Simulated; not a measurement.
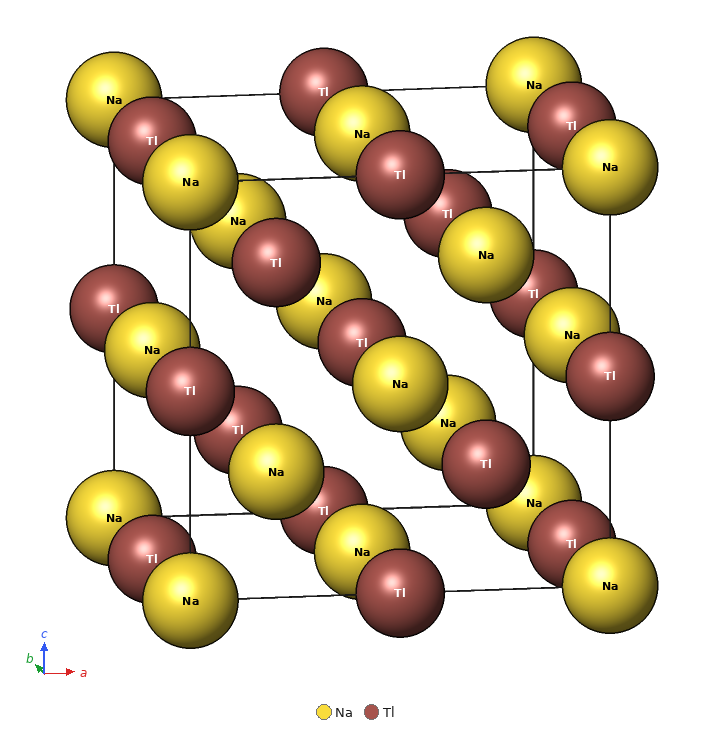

Crystal structure, spheres-only style, seen slightly off an axis. The edges of the conventional unit cell are marked.

Unit-cell dimensions: a = 7.47 Å, b = 7.47 Å, c = 7.47 Å, α = 90.00°, β = 90.00°, γ = 90.00°.

The composition is NaTl.

> What lattice type does the structure have?

Face-centred cubic.

> Give the space group.

Fd-3m (No. 227), with Na on 8a and Tl on 8b.

The model was built from a measured structure from the Crystallography Open Database. Earlier steps of the study may have refined or changed the cell and positions. It went into a calculation with the program.

Run time: the PBE single point behind this (4 atoms in its input) took 0.65 s (wall time) on 8 threads of Arm Neoverse V2, with a peak memory of 0.48 GiB. The host was shared with other jobs. The program was a development build.
